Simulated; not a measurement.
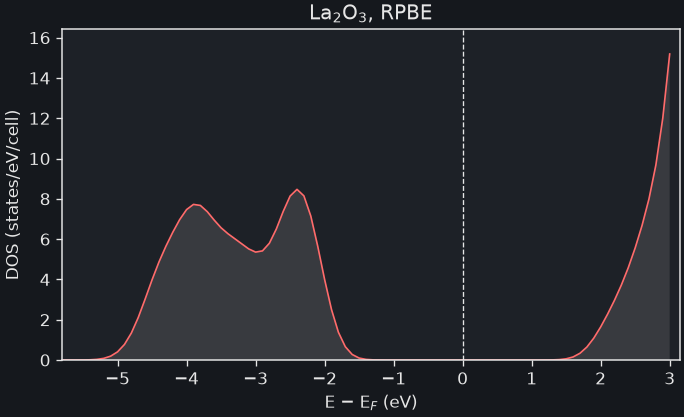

Density of states. Energies are counted from the Fermi level. The DOS curve is built from the levels of the k mesh with Gaussians 0.55 eV wide, which also blur the band edges; ripples of that width can come from the mesh.

Calculation on La2O3, space group P-3m1, 5 atoms in the cell; a = 3.931 Å, c = 6.112 Å (hexagonal axes).

Level of theory: RPBE, built-in PAW, no spin polarisation, no spin-orbit coupling, 8×8×5 k mesh, 420 eV cutoff.

Question: Is there a gap at the Fermi level, and how wide?

Answer: There is a gap; over the k points computed it is 3.91 eV (indirect; the smallest direct gap on the k mesh is 4.16 eV).

Spin-orbit coupling is left out, which matters for La. The PAW data sets were made with another functional. Semilocal functionals put the empty 4f levels of La too low. LDA, GGA and most meta-GGA functionals understate gaps. The cell is at 5 GPa in this functional. The cell is a database's computed one.

Time and hardware: the RPBE band structure behind this (5 atoms in its input) needed 6.7 s of wall time on 2 threads of Intel Xeon at 2.7 GHz, with a peak memory of 0.49 GiB. The host was shared, so the time is rough. The program was a development build.
